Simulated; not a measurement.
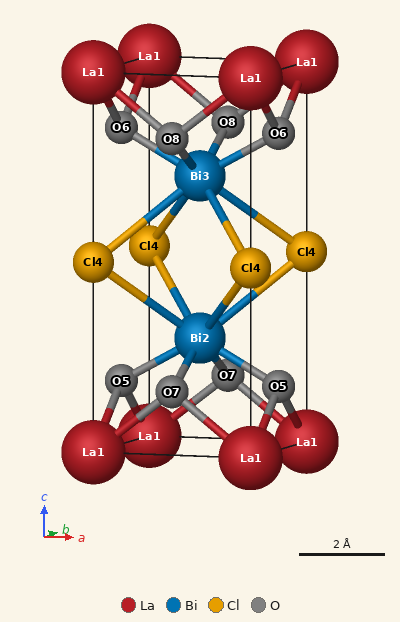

The structure as given in the input (ball-and-stick view of the cell of the calculation, seen slightly off an axis; atoms are numbered from 1 in the order of the input).

**Band-structure calculation of LaBi2ClO4**

System: LaBi2ClO4 (8 atoms in the cell).
Method: DFT PBEsol, scalar-relativistic, plane waves, PAW, no spin polarisation.

The structure derives from a Materials Project entry. Figures and captions count atoms from 1; the log counts them from 0 in places.

## Output
```
La: projections on atomic orbitals take those of the free atom [Kr 4d10] 4f0 5s2 5p6 5d1 6s2, of charge +0.00 (hamiltonian.pseudopotentials.projection_atoms); the dataset's partial waves leave at most 1.9e-5 of an orbital's norm unspanned inside its sphere
scf.n_extra_bands = 20 over 36 filled bands (N_el = 72.0): the run solves 56 bands
Engine: dft, x86_64-unknown-linux-gnu
Pseudopotentials: kind: paw
Pseudopotential: La, paw, valence charge 11, recommended cutoff 420 eV (normal), La.paw
Pseudopotential: Bi, paw, valence charge 15, recommended cutoff 420 eV (normal), Bi.paw
Pseudopotential: Cl, paw, valence charge 7, recommended cutoff 420 eV (normal), Cl.paw
Pseudopotential: O, paw, valence charge 6, recommended cutoff 420 eV (normal), O.paw
Functional definition: PBEsol
  exchange = pbesol_x
  correlation = pbesol_c
Crystal: 8 atoms, lattice volume = 139.378 Å³
Basis set: ecut = 420 eV, 2743 PW (Γ), exchange–correlation on 54×54×128 points (8 copies of the dense FFT grid, shifted against one another)
Bands: 56, of which v1, the nominal top of the filled ones, is band 36 counted from 1 (35 counted from 0)
Symmetry: 16 space group operations
Space group: P4/mmm (ITA 123), of the structure as read, at distance tolerance 5.2e-5 Å
k-points: 45 of 256
Non-local potential: La, projectors of the file, l = 0: 3, l = 1: 2, l = 2: 2, l = 3: 3
Non-local potential: Bi, projectors of the file, l = 0: 2, l = 1: 2, l = 2: 2, l = 3: 2
Non-local potential: Cl, projectors of the file, l = 0: 2, l = 1: 2, l = 2: 2
Non-local potential: O, projectors of the file, l = 0: 2, l = 1: 2, l = 2: 1
PAW form: soft (Blöchl's): semilocal exchange-correlation on the pseudo side does not see the compensation charge
PAW frozen core: La, regenerated for the run's functional, and the local potential with it (the file was generated under x = pbe(κ = 0.804, μ = 0.2195149727645171), c = pbe(β = 0.06672455060314922))
PAW frozen core: Bi, regenerated for the run's functional, and the local potential with it (the file was generated under x = pbe(κ = 0.804, μ = 0.2195149727645171), c = pbe(β = 0.06672455060314922))
PAW frozen core: Cl, regenerated for the run's functional, and the local potential with it (the file was generated under x = pbe(κ = 0.804, μ = 0.2195149727645171), c = pbe(β = 0.06672455060314922))
PAW frozen core: O, regenerated for the run's functional, and the local potential with it (the file was generated under x = pbe(κ = 0.804, μ = 0.2195149727645171), c = pbe(β = 0.06672455060314922))
PAW one-centre angular grid: La, 590 points (default); XC on 64 Gauss nodes
PAW one-centre angular grid: Bi, 590 points (default); XC on 64 Gauss nodes
PAW one-centre angular grid: Cl, 110 points (default); XC on 64 Gauss nodes
PAW one-centre angular grid: O, 110 points (default); XC on 64 Gauss nodes
Initial density: superposition of atomic densities (neutral atoms: chi_scale 0, normalization atom), corrected by the library's trained network
Initial wavefunctions: pseudopotential atomic-orbital guess
Functional: x = pbesol(κ = 0.804, μ = 0.12345679012345678), c = pbesol(β = 0.046)
SCF iter   1: F=—  HF=-33955.601901 eV  |F-HF|=—  |Δ(HF+E_count)|=         —  Δρ=1.36e-2  dr2=2.34e-1  ethr=1.77e-3  ⟨swp⟩=6.0  Hψ=10961  notcnv=0  defer=41
preconditioner: auto → Resta (q_TF=auto, 2.444 Å⁻¹)  ε∞=3.3  [insulator: Δε(μ)=1.026 eV  Ē_g=17.373 eV  σ=0.020 eV  W_gap=1.00  n_scr=38 (ndim 8)  ℏωp=26.3 eV  f_vac=0.015  D(μ)=0.00/eV (n_scr^D=0)  ε∞_Penn≈3.3]
SCF iter   2: F=—  HF=-33955.555399 eV  |F-HF|=—  |Δ(HF+E_count)|=   4.65e-2  Δρ=5.24e-3  dr2=3.93e-2  ethr=3.26e-4  ⟨swp⟩=2.0  Hψ=4030  notcnv=0  defer=673
SCF iter   3: F=—  HF=-33955.548018 eV  |F-HF|=—  |Δ(HF+E_count)|=   7.38e-3  Δρ=1.13e-3  dr2=1.82e-3  ethr=5.46e-5  ⟨swp⟩=2.0  Hψ=2748  notcnv=0  defer=674
SCF iter   4: F=—  HF=-33955.547955 eV  |F-HF|=—  |Δ(HF+E_count)|=   6.33e-5  Δρ=3.98e-4  dr2=1.87e-4  ethr=2.53e-6  ⟨swp⟩=2.0  Hψ=3679  notcnv=0  defer=674
SCF iter   5: F=—  HF=-33955.548018 eV  |F-HF|=—  |Δ(HF+E_count)|=   6.32e-5  Δρ=6.07e-5  dr2=6.87e-6  ethr=2.60e-7  ⟨swp⟩=2.6  Hψ=3026  notcnv=0  defer=674
SCF iter   6: F=—  HF=-33955.548134 eV  |F-HF|=—  |Δ(HF+E_count)|=   1.16e-4  Δρ=1.90e-5  dr2=5.71e-7  ethr=9.54e-9  ⟨swp⟩=2.2  Hψ=3515  notcnv=0  defer=674
SCF iter   7: F=-33955.548135 eV  HF=-33955.548134 eV  |F-HF|=3.51e-8  |Δ(HF+E_count)|=   8.69e-7  Δρ=4.37e-6  dr2=4.28e-8  ethr=1.39e-10  ⟨swp⟩=15.6  Hψ=21181  notcnv=0
SCF 1 converged in 7 iterations: F = -33955.548135 eV  dr2 = 4.28e-8
  greatest PAW one-centre occupation: 0.992 electrons in one spin orbital (limit 2), on the Bi atom at site 2 (counted from 0), in its partial waves of l = 2
NSCF: frozen V_eff on 129 k-points
NSCF: frozen V_eff on 112 k-points
SCF converged after 7 iterations
Free energy (F): -33955.548135 eV
Harris-Foulkes:  -33955.548134 eV  (|F-HF|=3.51e-8)
Internal energy: -33955.548135 eV  (E = F + TS)
E sigma→0 (E₀):  -33955.548135 eV
Fermi energy:    9.157946 eV
--- Per-component energies (eV) ---
  E_band       = -203.684641
  E_kinetic    = 1656.521945
  E_local      = -5214.246404  (includes V_loc(G=0)·N_el)
  E_nonlocal   = 1453.768035
  E_hartree    = 1808.820381
  E_xc         = -838.326108
  E_vxc        = -933.347317  (∫ρ·V_xc dr)
  E_paw        = -27601.388848  (= ΣΔE_a)
  E_vpaw       = -784.033106  (= ΣTr[D̂ρ^β])
  E_aug_tail   = 0.008865  (compensation charges beyond the density's cutoff)
  E_ewald      = -5221.274597
  E_core_change = 0.568598  (= ΣΔE_core)
  E_smearing   = -0.000000  (= −TS)
  E_closure    = -0.000000  (closes the sum)
  Σ components = -33955.548135   (vs F -33955.548135, Δ=0.00e0)
--- Forces (eV/Å), atoms counted from 1 ---
  atom   1  La     0.00000000     0.00000000     0.00000000
  atom   2  Bi     0.00000000     0.00000000     0.00181850
  atom   3  Bi     0.00000000     0.00000000    -0.00181850
  atom   4  Cl     0.00000000     0.00000000     0.00000000
  atom   5  O      0.00000000     0.00000000    -0.00086551
  atom   6  O      0.00000000     0.00000000     0.00086551
  atom   7  O      0.00000000     0.00000000    -0.00086551
  atom   8  O      0.00000000     0.00000000     0.00086551
  max |Σ_I F_I| component: 0.00e0 eV/Å
--- Stress (GPa, compression-positive) ---
        0.001015       0.000000       0.000000
        0.000000       0.001015       0.000000
        0.000000       0.000000       0.004781
  P = ⅓ Tr σ = 0.0023 GPa (0.023 kbar)
--- Band table (eV; the first three rows and the last of 45) ---
  k-point 0: bands = ["-20.7606", "-13.2536", "-13.2506", "-13.1292", "-13.1037", "-13.1022", "-13.1022", "-13.0944", "-13.0944", "-12.9917", "-12.9911", "-9.4680", "-8.8293", "-6.9766", "-6.7792", "-5.0480", "-4.5187", "-4.5187", "-3.5984", "0.5914", "0.9043", "4.4855", "4.4855", "4.9741", "4.9741", "6.1831", "6.5208", "7.0088", "7.1667", "7.1667", "7.5327", "7.5327", "7.5718", "8.1792", "8.1792", "8.2212", "9.7388", "12.4694", "14.1429", "14.1429", "14.1582", "14.2677", "14.3886", "14.3886", "14.5135", "14.5585", "14.5585", "14.7733", "15.1894", "15.1894", "15.5350", "15.7317", "16.3893", "17.5956", "17.6295", "19.2573"]
  k-point 1: bands = ["-20.7606", "-13.2532", "-13.2509", "-13.1291", "-13.1038", "-13.1018", "-13.1018", "-13.0947", "-13.0947", "-12.9917", "-12.9911", "-9.4740", "-8.8200", "-6.9766", "-6.7792", "-5.0667", "-4.5187", "-4.5187", "-3.5771", "0.5680", "0.9178", "4.4507", "4.4507", "5.0255", "5.0255", "6.1856", "6.5815", "6.9971", "7.1423", "7.1423", "7.5402", "7.5402", "7.5668", "8.1006", "8.1717", "8.1717", "9.9151", "12.2101", "14.1070", "14.1070", "14.1582", "14.3500", "14.4806", "14.4806", "14.5123", "14.6100", "14.6100", "14.7614", "15.0963", "15.0963", "15.5350", "15.8738", "16.6639", "17.3543", "17.5185", "19.2288"]
  k-point 2: bands = ["-20.7606", "-13.2527", "-13.2514", "-13.1290", "-13.1039", "-13.1015", "-13.1015", "-13.0951", "-13.0951", "-12.9917", "-12.9911", "-9.4799", "-8.8108", "-6.9766", "-6.7792", "-5.0849", "-4.5186", "-4.5186", "-3.5562", "0.5461", "0.9298", "4.4210", "4.4210", "5.0721", "5.0721", "6.1880", "6.6482", "6.9866", "7.1179", "7.1179", "7.5469", "7.5469", "7.5610", "7.9822", "8.1645", "8.1645", "10.1074", "11.9451", "14.0853", "14.0853", "14.1582", "14.4227", "14.5110", "14.5117", "14.5117", "14.7509", "14.8305", "14.8305", "14.8807", "14.8807", "15.5350", "16.0625", "17.0022", "17.0768", "17.3565", "19.2008"]
  k-point 44: bands = ["-20.6142", "-13.2048", "-13.2048", "-13.2036", "-13.2036", "-13.0867", "-13.0609", "-13.0263", "-13.0223", "-13.0171", "-13.0167", "-8.4476", "-8.4476", "-7.6395", "-7.6395", "-4.7434", "-4.6639", "-3.7104", "-3.7104", "-1.6172", "-1.5646", "5.1773", "5.1773", "5.3706", "5.7463", "6.1722", "6.3341", "6.3341", "6.9387", "6.9387", "7.1113", "7.1420", "7.9121", "7.9950", "8.1740", "8.3809", "12.8352", "12.8352", "13.2214", "13.5525", "13.7992", "13.7992", "14.1556", "14.1556", "14.1644", "14.3255", "14.3255", "14.6496", "14.8364", "16.0930", "16.3808", "17.4612", "17.8327", "17.8327", "18.6888", "20.3235"]
--- Löwdin populations: 8 sites ---
  site symbol       q [e]
     0     La     10.1755
     1     Bi     13.6435
     2     Bi     13.6435
     3     Cl      7.5030
     4      O      6.6886
     5      O      6.6886
     6      O      6.6886
     7      O      6.6886
  spilling = 0.003889 (of n_electrons = 72.000000)
--- Bader charges: 8 sites ---
  site symbol  charge [e]  shift [e]
     0     La      2.0996     0.0001
     1     Bi      1.7787     0.0007
     2     Bi      1.7787     0.0007
     3     Cl     -0.7352     0.0000
     4      O     -1.2304     0.0004
     5      O     -1.2304     0.0004
     6      O     -1.2304     0.0004
     7      O     -1.2304     0.0004
  estimated error of the sums over rays = 2.6e-4 e
```

## File bader_charges.tsv
```
# site	symbol	x_ang	y_ang	z_ang	partial_charge_e	electrons	volume_ang3	relative_density_drop	shared_charge_e	partial_wave_shift_e
# quadrature_error_electrons = 2.6e-4
0	La	0.0000	0.0000	0.0000	2.09959	54.90041	17.38	-	2.09959	0.00015
1	Bi	1.9670	1.9670	2.5804	1.77871	81.22129	20.31	-	1.77871	0.00072
2	Bi	1.9670	1.9670	6.4250	1.77870	81.22130	20.31	-	1.77870	0.00072
3	Cl	0.0000	0.0000	4.5027	-0.73524	17.73524	28.18	-	-0.73524	0.00000
4	O	0.0000	1.9670	1.5030	-1.23044	9.23044	13.30	-	-1.23044	0.00040
5	O	0.0000	1.9670	7.5024	-1.23044	9.23044	13.30	-	-1.23044	0.00040
6	O	1.9670	0.0000	1.5030	-1.23044	9.23044	13.30	-	-1.23044	0.00040
7	O	1.9670	0.0000	7.5024	-1.23044	9.23044	13.30	-	-1.23044	0.00040
```

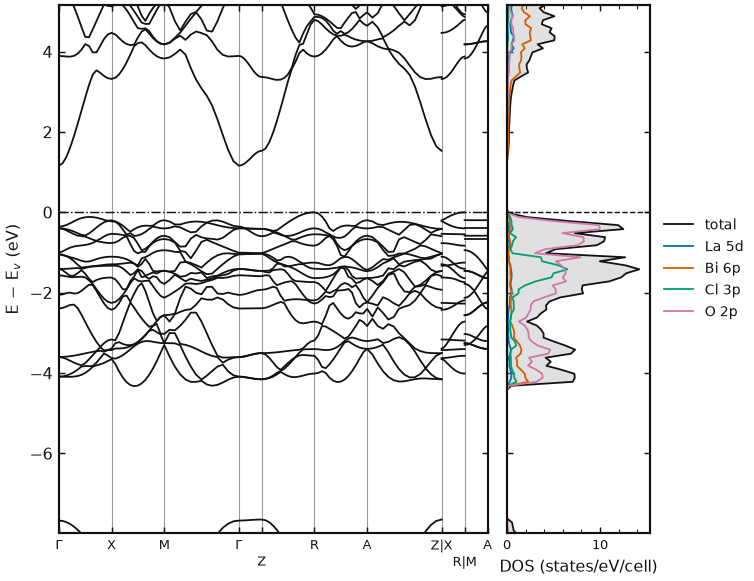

Band structure along Γ–X–M–Γ–Z–R–A–Z|X–R|M–A and density of states (projected on Löwdin-orthogonalised atomic shells), with energies from the valence-band top. There is a gap of 1.16 eV on this path, indirect, from R to Γ.

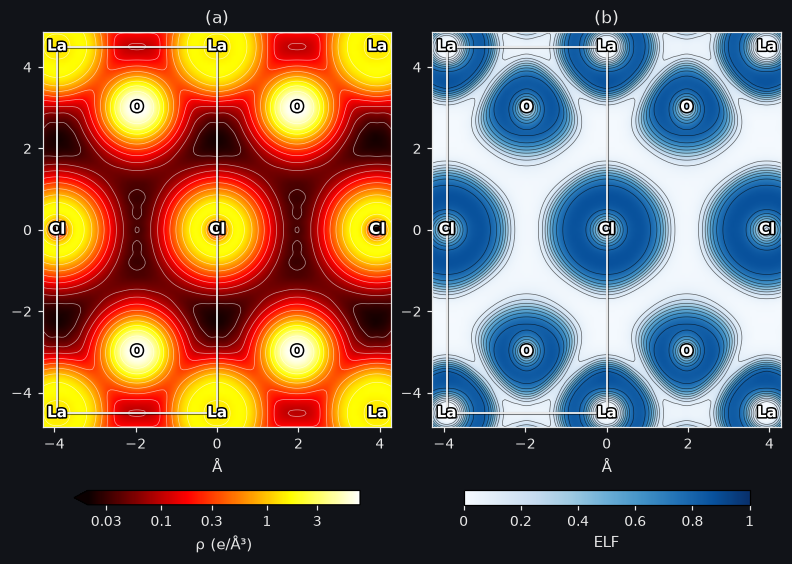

(a) valence pseudo-density; (b) ELF on the (100) plane of the conventional cell. The section cuts through La, Cl and O sites. La–O (2.48 Å): the density is about 0.41 e/Å³ at the midpoint; the ELF is about 0.25 at the midpoint. Away from the nuclei the density in this plane falls to 0.02 e/Å³ at its lowest. The strong features right at La lie inside the PAW spheres (semicore, d or f shells) and say nothing about bonding. In a PAW calculation such maps are meaningful between the atoms, not at the nuclei.

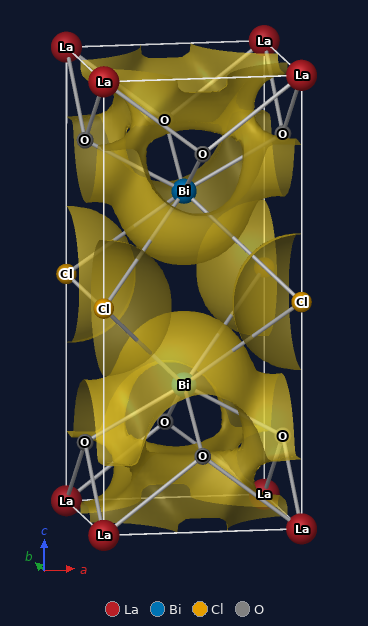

Isosurface of the valence charge density (pseudo) at 0.15 e/Å³ (yellow), seen slightly off an axis. Sticks mark near contacts. The outline is the cell set on symmetry axes. At this value the density is joined into sheets; it holds about 95 % of the electrons treated as valence (semicore included). It is pinched off along the Bi–Cl (3.38 Å) contacts. On the grid the lowest density along these lines, outside the cores, is 0.55 e/Å³ (Bi–O, 2.24 Å), 0.37 e/Å³ (La–O, 2.48 Å) and 0.1 e/Å³ (Bi–Cl, 3.38 Å).

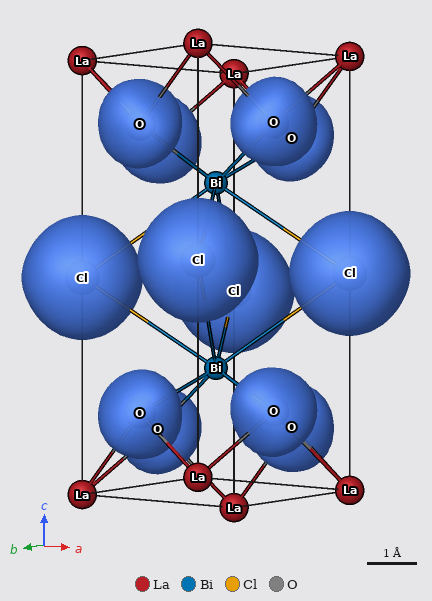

Isosurface of the ELF at 0.65 (blue), seen at an oblique angle. Only the valence region is drawn (cores and ρ < 0.01 e/Å³ removed). Sticks mark near contacts. The outline is the cell set on symmetry axes. Values along the shortest contacts: Bi–O (2.24 Å): the ELF peaks at about 0.80 in the valence shell of O, 0.6 Å from its nucleus, and drops to about 0.25 between the two atoms. La–O (2.48 Å): the ELF is about 0.25 at the midpoint.

The run was set up as follows.

## Input file
```yaml
crystal:
  lattice:
    - [3.9340992841, 0.0, 0.0]
    - [0.0, 3.9340992841, 0.0]
    - [0.0, 0.0, 9.0054074632]
  atoms:
    - { symbol: La, position: [0.0, 0.0, 0.0] }
    - { symbol: Bi, position: [0.5, 0.5, 0.2865440212] }
    - { symbol: Bi, position: [0.5, 0.5, 0.7134559788] }
    - { symbol: Cl, position: [0.0, 0.0, 0.5] }
    - { symbol: O, position: [0.0, 0.5, 0.1669045254] }
    - { symbol: O, position: [0.0, 0.5, 0.8330954746] }
    - { symbol: O, position: [0.5, 0.0, 0.1669045254] }
    - { symbol: O, position: [0.5, 0.0, 0.8330954746] }
basis:
  ecutwfc: 420
kpoints:
  mp_grid: { grid: [8, 8, 4] }
  band_path:
    path:
      - [[0.0, 0.0, 0.0], [0.0, 0.5, 0.0], [0.5, 0.5, 0.0], [0.0, 0.0, 0.0], [0.0, 0.0, 0.5], [0.0, 0.5, 0.5], [0.5, 0.5, 0.5], [0.0, 0.0, 0.5]]
      - [[0.0, 0.5, 0.0], [0.0, 0.5, 0.5]]
      - [[0.5, 0.5, 0.0], [0.5, 0.5, 0.5]]
    npoints: 14
hamiltonian:
  xc: pbesol
scf:
  occupations: { method: gaussian, width: 0.02 }
  n_extra_bands: 20
output:
  forces: true
  stress: true
  eigenvalues: true
  populations: true
  dos: { projected: true, de: 0.02, nscf_kmesh: { grid: [12, 12, 6] } }
  bader: true
  write_density: true
  write_potential: true
  elf: true
  volumetric_format: npy
```

Run as:
```bash
dft run input.yaml --threads 2 --pin off --max-ram 5120MiB --backend cpu --events-out ev --progress --plain --runs-dir out
```

## Key numbers

- outcome: converged
- space group (tolerance 0.01 Å): P4/mmm (123)
- electrons treated: 72
- free energy: −33955.5481 eV
- Fermi energy: 9.158 eV
- gap on the k-point mesh: 1.16 eV
- gap on the band path: 1.16 eV
- pressure: 0.00 GPa
- largest force (length of the vector): 0.002 eV/Å
- hardware: 2 threads of Intel Xeon @ 2.90GHz (Ice Lake), 64 GiB of memory available, shared host
- wall time: 54 s (CPU time 1.8 min)
- peak memory: 0.88 GiB

## Notes

Spin–orbit coupling is left out, which matters for Bi.
